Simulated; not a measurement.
InAs (space group F-43m, No. 216): a calculation's input that goes back to an entry of the Crystallography Open Database (an earlier step may have relaxed or displaced it).

```
In As
1.0
     6.04800    0.00000    0.00000
     0.00000    6.04800    0.00000
     0.00000    0.00000    6.04800
In As
4 4
Direct
  0.00000 0.00000 0.00000
  0.00000 0.50000 0.50000
  0.50000 0.00000 0.50000
  0.50000 0.50000 0.00000
  0.25000 0.25000 0.25000
  0.25000 0.75000 0.75000
  0.75000 0.25000 0.75000
  0.75000 0.75000 0.25000
```

Bonds are taken as As–In below 2.9 Å. The graph is simplified in the usual way: terminal and isolated atoms are pruned, two-connected atoms become edges.

Derive the underlying net.

The result is a uninodal 4-connected, three-periodic net: In and As are 4-connected nodes. It is the dia net, known from diamond, zinc blende and cristobalite. It is a single net, without interpenetration.

```
     node  links  point symbol             coordination sequence
In and As      4            6⁶  4 12 24 42 64 92 124 162 204 252
```

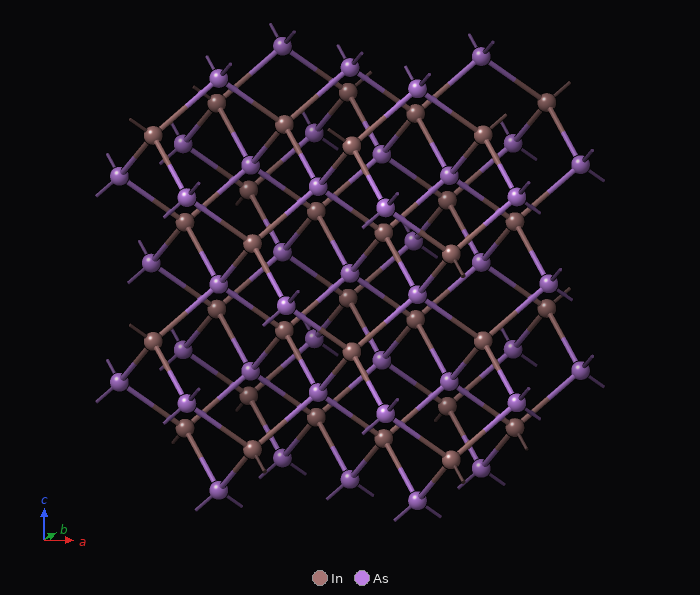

Nodes are coloured by element. Edges to nodes outside the piece are drawn as stubs.

The run behind this (2 atoms in its input) took 25 s (wall time) on one thread (processor not recorded). The program was a development build.
